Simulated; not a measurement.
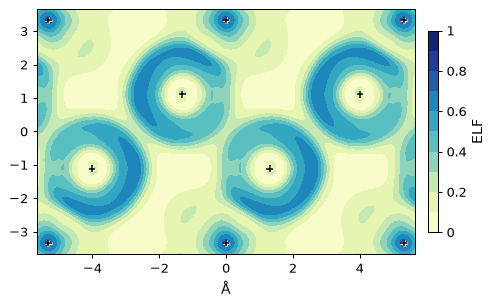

The electron localisation function on a plane through atoms (crosses mark nuclei in the plane).

Computed with an electronic-structure code, DFT, HSE06, plane waves, PAW.

Candidates:
A. RbH, a = 6.00 Å, b = 6.00 Å, c = 6.00 Å, α = 90.00°, β = 90.00°, γ = 90.00°. Space group Fm-3m; started from the measured structure prototype, which need not be the ambient phase.
B. BP, a = 3.21 Å, b = 3.21 Å, c = 4.65 Å, α = 90.00°, β = 90.00°, γ = 90.00°. Space group I-4m2; started from the measured structure prototype, which need not be the ambient phase; changed on purpose from its base cell (uniaxial z strain +2.5%); computed pressure about −5 GPa in this cell.
C. NiTe2, a = 3.84 Å, b = 3.84 Å, c = 5.31 Å, α = 90.00°, β = 90.00°, γ = 120.00°. Space group P-3m1; started from the 1T (CdI2) bulk prototype, which need not be the ambient phase; computed without spin polarisation.

### Which system is this?

Candidate C: NiTe2 on the (110) plane of the conventional cell, which holds Ni and Te. Ni–Te (2.57 Å): the ELF is about 0.60 at the midpoint.

Run times: 3 timed runs behind this (HSE06 single point; inputs of 2 to 3 atoms) needed 4.9 to 93 s of wall time each, on 2 to 4 threads of Arm Neoverse N1. The hosts were shared, so the times are rough. The program was a development build.
